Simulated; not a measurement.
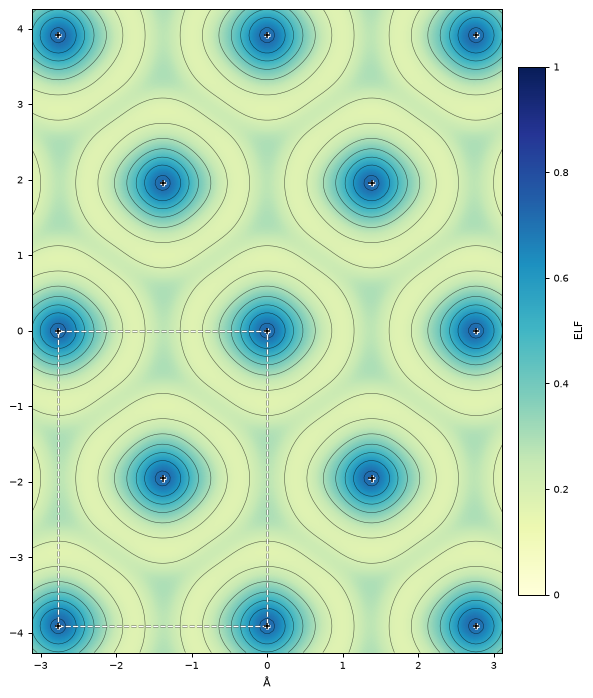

The electron localisation function on a plane through atoms (crosses mark nuclei in the plane).

Computed with an electronic-structure code, DFT r2SCAN, scalar-relativistic, plane waves, PAW.

Candidates:
A. SnO2, a = 4.76 Å, b = 4.76 Å, c = 3.20 Å, α = 90.00°, β = 90.00°, γ = 90.00°. Space group P4₂/mnm.
B. Ni, a = 2.77 Å, b = 2.77 Å, c = 2.77 Å, α = 90.00°, β = 90.00°, γ = 90.00°. Space group Im-3m; a cell that goes back to a database of computed crystals (as listed there, or changed since), not necessarily the ambient phase; spin-polarised.

Q: Which system is this?

A: Candidate B: Ni on the (011) plane of the conventional cell, which holds Ni. Ni–Ni (2.40 Å): the ELF is about 0.25 at the midpoint; no localised pair shows between them.

Cost: of two timed runs behind this (inputs of 2 to 6 atoms), the shorter took 17 s of wall time and the longer 82 s, on 1 to 4 threads of AMD EPYC (Zen 3) or Arm Neoverse V2. The hosts were shared, and the program was a development build.
